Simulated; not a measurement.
# FeSi32 (charge +1): nudged elastic band (part 3 of 4)

FeSi32 (defect cell, 33 atoms in the cell, total charge +1); DFT PBEsol, scalar-relativistic, plane waves, PAW, spin-polarised; cutoff 420 eV, 2×2×2 k-mesh, Gaussian smearing of 0.02 eV, collinear spins. The structure derives from a Materials Project entry. It belongs to a series of runs on one base structure; here: climbing-image band for the jump of Fe by 2.32 A.

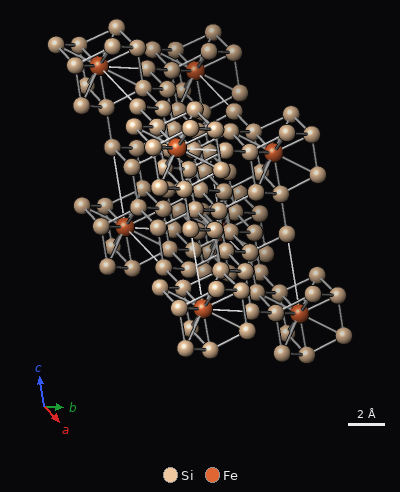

*The input geometry (ball-and-stick view of the cell of the calculation, seen at an oblique angle; bonded neighbours outside the cell are drawn too).*

What the program printed, continued
```
NEB iter  12: max|band force component| = 1.930e-1 eV/Å  barrier→ = 0.6884 eV  barrier← = 0.6884 eV  CI = image 2  Δτ_max = 0.0439 Å  (49 SCF iters)
NEB image 1
SCF 63 converged in 9 iterations: F = -24341.709936 eV  dr2 = 2.56e-8
NEB image 2
SCF 64 converged in 21 iterations: F = -24341.219097 eV  dr2 = 5.19e-8
NEB image 3
SCF 65 converged in 8 iterations: F = -24341.407527 eV  dr2 = 8.17e-9
NEB image 4
SCF 66 converged in 8 iterations: F = -24341.293409 eV  dr2 = 7.99e-8
NEB image 5
SCF 67 converged in 8 iterations: F = -24341.626924 eV  dr2 = 5.25e-8
NEB iter  13: max|band force component| = 4.494e-1 eV/Å  barrier→ = 0.6851 eV  barrier← = 0.6851 eV  CI = image 2  Δτ_max = 0.0219 Å  (54 SCF iters)
NEB image 1
SCF 68 converged in 8 iterations: F = -24341.706491 eV  dr2 = 3.20e-8
NEB image 2
SCF 69 converged in 12 iterations: F = -24341.228327 eV  dr2 = 7.70e-9
NEB image 3
SCF 70 converged in 6 iterations: F = -24341.407938 eV  dr2 = 2.10e-8
NEB image 4
SCF 71 converged in 6 iterations: F = -24341.290843 eV  dr2 = 9.72e-8
NEB image 5
SCF 72 converged in 5 iterations: F = -24341.630020 eV  dr2 = 6.79e-8
NEB iter  14: max|band force component| = 3.058e-1 eV/Å  barrier→ = 0.6758 eV  barrier← = 0.6758 eV  CI = image 2  Δτ_max = 0.0438 Å  (37 SCF iters)
NEB image 1
SCF 73 converged in 8 iterations: F = -24341.691089 eV  dr2 = 3.02e-8
NEB image 2
SCF 74 converged in 13 iterations: F = -24341.236512 eV  dr2 = 1.35e-8
NEB image 3
SCF 75 converged in 6 iterations: F = -24341.408437 eV  dr2 = 1.18e-8
NEB image 4
SCF 76 converged in 7 iterations: F = -24341.285001 eV  dr2 = 1.22e-8
NEB image 5
SCF 77 converged in 6 iterations: F = -24341.636201 eV  dr2 = 1.95e-8
NEB iter  15: max|band force component| = 6.150e-2 eV/Å  barrier→ = 0.6677 eV  barrier← = 0.6677 eV  CI = image 2  Δτ_max = 0.0079 Å  (40 SCF iters)
NEB image 1
SCF 78 converged in 6 iterations: F = -24341.690285 eV  dr2 = 3.10e-8
NEB image 2
SCF 79 converged in 9 iterations: F = -24341.237543 eV  dr2 = 3.36e-8
NEB image 3
SCF 80 converged in 6 iterations: F = -24341.408343 eV  dr2 = 4.13e-8
NEB image 4
SCF 81 converged in 5 iterations: F = -24341.286042 eV  dr2 = 1.93e-8
NEB image 5
SCF 82 converged in 4 iterations: F = -24341.635373 eV  dr2 = 3.17e-8
NEB iter  16: max|band force component| = 3.550e-2 eV/Å  barrier→ = 0.6666 eV  barrier← = 0.6666 eV  CI = image 2  Δτ_max = 0.0063 Å  (30 SCF iters)
  M     (μB):  +3.0000  +3.0000  +3.0000  +3.0000  +3.0000  +3.0000  +3.0000
  M_abs (μB):   3.3804   3.3531   3.2604   3.2211   3.2538   3.3528   3.3804
NEB image 2
preconditioner: auto → Resta (q_TF=auto, 2.124 Å⁻¹)  ε∞=5.9  [insulator: Δε(μ)=0.209 eV  Ē_g=7.689 eV  σ=0.020 eV  W_gap=1.00  n_scr=86 (ndim 8)  ℏωp=17.0 eV  f_vac=0.000  D(μ)=0.00/eV (n_scr^D=0)  ε∞_Penn≈5.9]
spin=Collinear: Resta preconditioning applied to the charge; magnetization (m = ρ↑ − ρ↓) channel mixes plain (no charge-response kernel on spin).
SCF 83 converged in 8 iterations: F = -24341.237500 eV  dr2 = 2.92e-8
NEB image 1
NSCF: frozen V_eff on 4 k-points
NEB image 3
NSCF: frozen V_eff on 4 k-points
NEB image 4
NSCF: frozen V_eff on 4 k-points
NEB image 5
NSCF: frozen V_eff on 4 k-points
NEB image 2
NSCF: frozen V_eff on 4 k-points
the band table was solved once a step of the walk had ended and its energy, with any forces and stress, was formed, with the checks that follow a solve (3994 applications of the Hamiltonian). They found nothing against the state; the energy, forces and stress were not computed again (output.eigenvalues in the input reference)
NEB iter  17: max|band force component| = 2.526e-2 eV/Å  barrier→ = 0.6667 eV  barrier← = 0.6667 eV  CI = image 2  Δτ_max = 0.0000 Å  (8 SCF iters)
  M     (μB):  +3.0000  +3.0000  +3.0000  +3.0000  +3.0000  +3.0000  +3.0000
  M_abs (μB):   3.3804   3.3531   3.2617   3.2211   3.2538   3.3528   3.3804
NEB image 2, for a test of the images' electronic states
NEB image 4, for a test of the images' electronic states
NEB image 5, for a test of the images' electronic states
NEB image 0, for a test of the images' electronic states
Initial wavefunctions: pseudopotential atomic-orbital guess (no wavefunctions were taken with the density)
preconditioner: auto → Resta (q_TF=auto, 2.124 Å⁻¹)  ε∞=5.9  [insulator: Δε(μ)=0.045 eV  Ē_g=7.699 eV  σ=0.020 eV  W_gap=0.65  n_scr=86 (ndim 8)  ℏωp=17.0 eV  f_vac=0.000  D(μ)=21.85/eV (n_scr^D=176)  ε∞_Penn≈5.9]
spin=Collinear: Resta preconditioning applied to the charge; magnetization (m = ρ↑ − ρ↓) channel mixes plain (no charge-response kernel on spin).
SCF 84 converged in 12 iterations: F = -24341.904170 eV  dr2 = 3.53e-8
NEB image 2, for a test of the images' electronic states
preconditioner: auto → Resta (q_TF=auto, 2.124 Å⁻¹)  ε∞=5.9  [insulator: Δε(μ)=0.046 eV  Ē_g=7.695 eV  σ=0.020 eV  W_gap=0.90  n_scr=86 (ndim 8)  ℏωp=17.0 eV  f_vac=0.000  D(μ)=4.68/eV (n_scr^D=12)  ε∞_Penn≈5.9]
spin=Collinear: Resta preconditioning applied to the charge; magnetization (m = ρ↑ − ρ↓) channel mixes plain (no charge-response kernel on spin).
SCF 85 converged in 22 iterations: F = -24341.237500 eV  dr2 = 5.28e-8
NEB image 2, for a test of the images' electronic states
preconditioner: auto → Resta (q_TF=auto, 2.124 Å⁻¹)  ε∞=5.9  [insulator: Δε(μ)=0.192 eV  Ē_g=7.689 eV  σ=0.020 eV  W_gap=1.00  n_scr=86 (ndim 8)  ℏωp=17.0 eV  f_vac=0.000  D(μ)=0.00/eV (n_scr^D=0)  ε∞_Penn≈5.9]
spin=Collinear: Resta preconditioning applied to the charge; magnetization (m = ρ↑ − ρ↓) channel mixes plain (no charge-response kernel on spin).
SCF 86 converged in 17 iterations: F = -24341.237500 eV  dr2 = 2.31e-8
NEB image 6, for a test of the images' electronic states
iter 1 solved again at ethr=2.12e-3 eV; its pass at ethr=3.10e-3 eV (dr2=3.04e0 eV) is discarded
SCF iter   1: F=—  HF=-24341.976838 eV  |F-HF|=—  |Δ(HF+E_count)|=         —  Δρ=1.51e-2 (↑6.13e-3 ↓1.51e-2)  dr2=3.03e0  dr2_m=3.00e-1  M=3.000 μB ∫|m|=3.292 μB  β_m=0.30  ethr=2.12e-3  ⟨swp⟩=3.0  Hψ=4956  notcnv=0
preconditioner: auto → Resta (q_TF=auto, 2.124 Å⁻¹)  ε∞=5.9  [insulator: Δε(μ)=0.043 eV  Ē_g=7.699 eV  σ=0.020 eV  W_gap=0.65  n_scr=86 (ndim 8)  ℏωp=17.0 eV  f_vac=0.000  D(μ)=22.42/eV (n_scr^D=176)  ε∞_Penn≈5.9]
spin=Collinear: Resta preconditioning applied to the charge; magnetization (m = ρ↑ − ρ↓) channel mixes plain (no charge-response kernel on spin).
SCF iter   2: F=—  HF=-24342.126608 eV  |F-HF|=—  |Δ(HF+E_count)|=   1.50e-1  Δρ=1.91e-2 (↑1.03e-2 ↓1.91e-2)  dr2=5.70e0  dr2_m=2.13e-1  M=3.000 μB ∫|m|=3.458 μB  β_m=0.22  ethr=2.12e-3  ⟨swp⟩=3.1  Hψ=1452  notcnv=0
SCF iter   3: F=—  HF=-24341.842140 eV  |F-HF|=—  |Δ(HF+E_count)|=   2.84e-1  Δρ=8.50e-3 (↑3.43e-3 ↓8.50e-3)  dr2=6.06e-1  dr2_m=1.23e-1  M=3.000 μB ∫|m|=3.335 μB  β_m=0.09  ethr=2.12e-3  ⟨swp⟩=2.5  Hψ=1117  notcnv=0  defer=158
SCF iter   4: F=—  HF=-24341.844017 eV  |F-HF|=—  |Δ(HF+E_count)|=   1.88e-3  Δρ=6.68e-3 (↑2.48e-3 ↓6.68e-3)  dr2=2.58e-1  dr2_m=8.02e-2  M=3.000 μB ∫|m|=3.355 μB  β_m=0.27  ethr=4.24e-4  ⟨swp⟩=2.0  Hψ=675  notcnv=0  defer=215
SCF iter   5: F=—  HF=-24341.895676 eV  |F-HF|=—  |Δ(HF+E_count)|=   5.17e-2  Δρ=1.63e-3 (↑6.41e-4 ↓1.63e-3)  dr2=1.11e-2  dr2_m=5.51e-3  M=3.000 μB ∫|m|=3.373 μB  β_m=0.35  ethr=1.81e-4  ⟨swp⟩=3.0  Hψ=1273  notcnv=0  defer=224
SCF iter   6: F=—  HF=-24341.902490 eV  |F-HF|=—  |Δ(HF+E_count)|=   6.81e-3  Δρ=7.62e-4 (↑2.10e-4 ↓7.62e-4)  dr2=6.66e-3  dr2_m=7.87e-4  M=3.000 μB ∫|m|=3.379 μB  β_m=0.50  ethr=7.76e-6  ⟨swp⟩=2.0  Hψ=1244  notcnv=0  defer=226
SCF iter   7: F=—  HF=-24341.902690 eV  |F-HF|=—  |Δ(HF+E_count)|=   2.00e-4  Δρ=2.46e-4 (↑6.26e-5 ↓2.46e-4)  dr2=1.85e-4  dr2_m=1.03e-4  M=3.000 μB ∫|m|=3.378 μB  β_m=0.75  ethr=4.66e-6  ⟨swp⟩=2.0  Hψ=794  notcnv=0  defer=226
SCF iter   8: F=—  HF=-24341.902856 eV  |F-HF|=—  |Δ(HF+E_count)|=   1.66e-4  Δρ=1.61e-4 (↑6.64e-5 ↓1.61e-4)  dr2=3.65e-4  dr2_m=2.24e-5  M=3.000 μB ∫|m|=3.377 μB  β_m=0.75  ethr=1.29e-7  ⟨swp⟩=2.0  Hψ=1194  notcnv=0  defer=226
SCF iter   9: F=—  HF=-24341.902859 eV  |F-HF|=—  |Δ(HF+E_count)|=   2.41e-6  Δρ=4.09e-5 (↑9.82e-6 ↓4.09e-5)  dr2=4.62e-6  dr2_m=3.06e-6  M=3.000 μB ∫|m|=3.377 μB  β_m=0.87  ethr=1.29e-7  ⟨swp⟩=2.0  Hψ=1027  notcnv=0  defer=226
SCF iter  10: F=—  HF=-24341.904170 eV  |F-HF|=—  |Δ(HF+E_count)|=   1.31e-3  Δρ=2.21e-5 (↑1.01e-5 ↓2.21e-5)  dr2=6.44e-6  dr2_m=3.01e-7  M=3.000 μB ∫|m|=3.377 μB  β_m=0.94  ethr=3.23e-9  ⟨swp⟩=2.5  Hψ=1427  notcnv=0  defer=226
SCF iter  11: F=—  HF=-24341.904170 eV  |F-HF|=—  |Δ(HF+E_count)|=   2.09e-7  Δρ=1.01e-5 (↑4.45e-6 ↓1.01e-5)  dr2=1.13e-6  dr2_m=7.25e-8  M=3.000 μB ∫|m|=3.377 μB  β_m=0.91  ethr=3.23e-9  ⟨swp⟩=2.0  Hψ=770  notcnv=0  defer=226
SCF iter  12: F=—  HF=-24341.904170 eV  |F-HF|=—  |Δ(HF+E_count)|=   5.01e-8  Δρ=3.41e-6 (↑2.53e-6 ↓3.41e-6)  dr2=2.53e-7  dr2_m=1.80e-9  M=3.000 μB ∫|m|=3.377 μB  β_m=0.82  ethr=7.91e-10  ⟨swp⟩=2.0  Hψ=1195  notcnv=0  defer=226
SCF iter  13: F=-24341.904170 eV  HF=-24341.904170 eV  |F-HF|=8.33e-9  |Δ(HF+E_count)|=   1.53e-8  Δρ=6.68e-7 (↑5.95e-7 ↓6.68e-7)  dr2=9.89e-9  dr2_m=2.22e-10  M=3.000 μB ∫|m|=3.377 μB  ethr=6.99e-11  ⟨swp⟩=3.0  Hψ=2024  notcnv=0
SCF 87 converged in 13 iterations: F = -24341.904170 eV  dr2 = 9.89e-9
SCF converged after 8 iterations
Magnetization: 3.0000 μB (73.0000 up, 70.0000 down)
Absolute magnetization: 3.2617 μB (∫|ρ↑−ρ↓|, with the PAW one-centre terms)
Spin contamination: 0.0872 ħ² per cell (⟨S²⟩ above its minimum at these occupations)
Per-site moments (μB) at R_I (Å): [(0.007496769727606607, 0.9655394061323838), (0.018912787861964007, 0.9637487861751395), (0.0025965979087370964, 0.9636784354304606), (0.005928727622967225, 0.9652531982394545), (0.00244473821870818, 0.9636989186040229), (0.0066776878644552225, 0.966260486547103), (0.010065564962849391, 0.9661981680749436), (0.004837174587393784, 0.9697162565622669), (0.010195605389819307, 0.9663321397803031), (0.00748603603430555, 0.9656187074109168), (0.018782977235733172, 0.9635163181581748), (0.006916565030281043, 0.9664172681383789), (0.005865328405391955, 0.9651833436188928), (0.030138362997484593, 0.9332418631734459), (0.009445538497745496, 0.9641003584624973), (0.011147803330632918, 0.9684529010052899), (0.00867734150874694, 0.9660500484411985), (0.0074482336153195655, 0.9643582459046137), (0.013281997015460748, 0.9635163181581748), (0.006979524313963253, 0.9653290896931573), (0.013120832882459247, 0.9636989186040229), (0.032358657281633244, 0.9670568745353294), (0.008427924523484594, 0.9652531982394545), (0.00474846284238161, 0.9671797245771613), (0.008540227479468582, 0.9652648843715075), (0.008710928293620194, 0.9660888705251777), (0.007577411784244507, 0.964791978892811), (0.03270136009749636, 0.9668272780769331), (0.006878458134935155, 0.9651833436188928), (0.015463864622394281, 0.9651929232090783), (0.005773373488215086, 0.9578778827647751), (0.035253713414724, 0.9691936736841927), (2.004348535824987, 0.9332418631734459)]
Free energy (F): -24341.237500 eV
Harris-Foulkes:  -24341.237500 eV  (|F-HF|=1.79e-8)
Internal energy: -24341.237500 eV  (E = F + TS)
E sigma→0 (E₀):  -24341.237500 eV
Fermi energy:    6.528921 eV
--- Per-component energies (eV) ---
  E_band       = -226.302170
  E_kinetic    = 1637.418527
  E_local      = -5566.313665  (includes V_loc(G=0)·N_el)
  E_nonlocal   = 1053.828892
  E_hartree    = 2334.900764
  E_xc         = -1859.452145
  E_vxc        = -1640.458663  (∫ρ·V_xc dr)
  E_paw        = -17303.424198  (= ΣΔE_a)
  E_vpaw       = -380.592075  (= ΣTr[D̂ρ^β])
  E_aug_tail   = 0.001026  (compensation charges beyond the density's cutoff)
  E_ewald      = -4639.385843
  E_core_change = 1.189143  (= ΣΔE_core)
  E_smearing   = -0.000000  (= −TS)
  E_closure    = -0.000000  (closes the sum)
  E_deformation_potential = 13.054182  (in the stress; not in F)
  Σ components = -24341.237500   (vs F -24341.237500, Δ=0.00e0)
--- Forces (eV/Å), atoms counted from 1 ---
  atom   1  Si    -0.00145886    -0.00001416    -0.00281613
  atom   2  Si    -0.00719734    -0.00830737     0.00237910
  atom   3  Si     0.00300320     0.00114225     0.00353572
  atom   4  Si    -0.00253160     0.00001626    -0.00106835
  atom   5  Si     0.00062147     0.00046714     0.00423872
  atom   6  Si     0.00234044    -0.00071150     0.00152950
  atom   7  Si     0.00039849     0.00037721     0.00005465
  atom   8  Si    -0.00121897     0.00370576    -0.00519415
  atom   9  Si    -0.00167454     0.00023288    -0.00154003
  atom  10  Si    -0.00060902     0.00013327    -0.00267624
  atom  11  Si    -0.01291911    -0.00570887    -0.00996781
  atom  12  Si    -0.00039817     0.00052326     0.00117390
  atom  13  Si    -0.00110051    -0.00212492    -0.00020750
  atom  14  Si     0.00152083    -0.00682506    -0.01245732
  atom  15  Si     0.00173370    -0.00131252     0.00039917
  atom  16  Si     0.00047707     0.00017846    -0.00031833
  atom  17  Si     0.00101477    -0.00256751    -0.00017263
  atom  18  Si     0.00057531     0.00028531     0.00090726
  atom  19  Si     0.00216764     0.00243221     0.00327046
  atom  20  Si     0.00142392    -0.00186780    -0.00010634
  atom  21  Si     0.00202882     0.00381518     0.00108145
  atom  22  Si    -0.00612417     0.00179397    -0.00290365
  atom  23  Si    -0.00075916     0.00256278    -0.00123171
  atom  24  Si     0.00114479    -0.00069153     0.00184512
  atom  25  Si     0.00008610    -0.00096571     0.00053700
  atom  26  Si    -0.00033747    -0.00016194     0.00145961
  atom  27  Si     0.00535209    -0.00242684     0.00450612
  atom  28  Si    -0.00368904     0.00068276     0.00026120
  atom  29  Si    -0.00157642     0.00121253    -0.00178076
  atom  30  Si    -0.00057331    -0.00171792    -0.00048311
  atom  31  Si     0.00061731     0.00230815     0.00310674
  atom  32  Si     0.00243033     0.00484056    -0.00233443
  atom  33  Fe     0.01524111     0.00872216     0.01498755
  max |Σ_I F_I| component: 2.85e-5 eV/Å
--- Band table (eV; the first three rows and the last of 8) ---
  k-point 0 ↑: bands = ["-81.0913", "-47.4726", "-47.3505", "-47.1689", "-4.8919", "-4.6824", "-4.6738", "-4.6405", "-2.9581", "-2.9023", "-2.8882", "-2.8071", "-2.7947", "-2.7878", "-2.7501", "-2.7429", "-2.7107", "-2.6988", "-2.6949", "-2.6919", "-0.1865", "-0.1598", "-0.1196", "0.0160", "0.0352", "0.0370", "0.0801", "0.0997", "0.1127", "0.1469", "0.1516", "0.1567", "2.2022", "2.2066", "2.3817", "2.4558", "2.6324", "2.6919", "2.7043", "2.7407", "2.7543", "2.8122", "2.8978", "2.9043", "2.9320", "2.9452", "2.9483", "2.9541", "3.7383", "3.7535", "3.7721", "3.8840", "3.9492", "4.1899", "4.2034", "4.2907", "4.2963", "4.3105", "4.3255", "4.3529", "4.6318", "4.6469", "4.8335", "5.0096", "5.1151", "5.7538", "5.7554", "5.7790", "5.8184", "5.8441", "5.8502", "6.1818", "6.1961", "7.5035", "7.7650", "7.8839", "7.8983", "7.9393", "7.9411", "7.9502", "7.9606", "8.0526", "8.0660", "8.1076", "8.1133", "8.4141", "8.5069", "8.5646", "8.5721", "9.8415", "9.8550", "9.9628", "10.0018", "10.0115", "10.0244", "10.0835", "10.0854", "10.5496", "10.7739", "10.8138", "10.8166", "10.8791", "10.8881", "10.9096", "10.9117", "10.9294"]
  k-point 1 ↑: bands = ["-81.0913", "-47.4726", "-47.3505", "-47.1689", "-5.2651", "-4.3186", "-4.1902", "-4.1351", "-4.1137", "-3.3651", "-3.3371", "-3.3178", "-3.2971", "-3.1028", "-2.4634", "-2.4040", "-2.3483", "-2.3205", "-1.3392", "-1.3126", "-1.2706", "-1.2636", "-0.2572", "-0.2026", "-0.1527", "-0.0602", "-0.0288", "0.0590", "0.0740", "0.0855", "0.6646", "1.8446", "1.9298", "2.0251", "2.0946", "2.1533", "2.1817", "2.1967", "2.2379", "2.8640", "2.8966", "2.9443", "3.0326", "3.1062", "3.3422", "3.3917", "3.5409", "3.6473", "3.6983", "3.8139", "3.8274", "3.8512", "3.8789", "3.9096", "3.9548", "3.9783", "3.9887", "4.1755", "4.4146", "4.5443", "4.7250", "4.8251", "5.0658", "5.1301", "5.1585", "5.2010", "5.2495", "5.3667", "5.4624", "5.6425", "5.6770", "5.9073", "6.0744", "7.0423", "7.8735", "8.2055", "8.3578", "8.3904", "8.4524", "8.4814", "8.7149", "8.7545", "8.8140", "8.8351", "8.8886", "8.9017", "8.9671", "9.0156", "9.2231", "9.3023", "9.3394", "9.4238", "9.9559", "9.9835", "10.0138", "10.0719", "10.1262", "10.2273", "10.2904", "10.3092", "10.3371", "10.3533", "10.3625", "10.4031", "10.4166", "10.4424"]
  k-point 2 ↑: bands = ["-81.0913", "-47.4726", "-47.3505", "-47.1689", "-5.2649", "-4.3253", "-4.1785", "-4.1406", "-4.1125", "-3.3732", "-3.3304", "-3.3159", "-3.2973", "-3.1041", "-2.4709", "-2.3929", "-2.3541", "-2.3178", "-1.3256", "-1.3202", "-1.2733", "-1.2668", "-0.2646", "-0.1872", "-0.1686", "-0.0553", "-0.0291", "0.0602", "0.0771", "0.0818", "0.6674", "1.8477", "1.9314", "2.0150", "2.1171", "2.1439", "2.1810", "2.1960", "2.2375", "2.8659", "2.9143", "2.9394", "3.0336", "3.0741", "3.3461", "3.3507", "3.5621", "3.6713", "3.6932", "3.8093", "3.8216", "3.8587", "3.8716", "3.9118", "3.9467", "3.9656", "3.9900", "4.1906", "4.4262", "4.6521", "4.7188", "4.7594", "5.0707", "5.1250", "5.1702", "5.1815", "5.2472", "5.3843", "5.3874", "5.6628", "5.6917", "5.9137", "6.0750", "7.0238", "7.8691", "8.2220", "8.3807", "8.3927", "8.4265", "8.4752", "8.7017", "8.7642", "8.8236", "8.8246", "8.8890", "8.9205", "8.9928", "9.0043", "9.2228", "9.3085", "9.3514", "9.4180", "9.9489", "9.9871", "10.0014", "10.0584", "10.1289", "10.2319", "10.2762", "10.3086", "10.3419", "10.3497", "10.3642", "10.4114", "10.4162", "10.4493"]
```

Time and hardware: the PBEsol path search behind this (33 atoms in its input) took 16 min of wall time on 8 threads of Intel Xeon Platinum 8259CL (Skylake/Cascade Lake), with a peak memory of 4.2 GiB. Launch command: `dft run input.yaml --threads 8 --pin off --max-ram 20480MiB --backend cpu --events-out ev --progress --plain --runs-dir out`. The host was shared, so the time is rough. The program was a development build.
